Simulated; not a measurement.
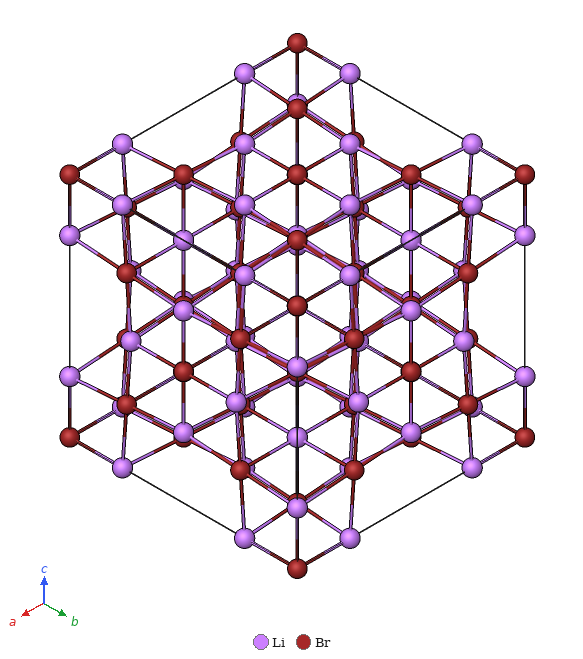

The structure above is drawn in ball-and-stick style and viewed along [111]. One conventional unit cell is framed, with atoms on its boundary repeated.

Cell constants: a = 11.02 Å, b = 11.02 Å, c = 11.02 Å, α = 90.00°, β = 90.00°, γ = 90.00°.

Counted as bonded: Br–Li up to 3.22 Å (cut-off distances).

The composition is Li₈Br₇.

To which lattice type does it belong?

Answer. Face-centred cubic.

What does the coordination shell of Br look like?

Answer. Six Li in a distorted octahedral arrangement at about 2.6 to 2.8 Å.

Is the bonded network molecular, chain-like, layered or three-dimensional?

Answer. The bonds build a three-dimensional framework.

Starting structure: a structure as deposited in the Crystallography Open Database. Later steps of the study changed the cell or its atoms. It was the input of a calculation with the program.

Cost: the PBE path search behind this (15 atoms in its input) took 8.5 min of wall time on 4 threads of Arm Neoverse V2, with a peak memory of 3.1 GiB. The host was shared, and the program was a development build.
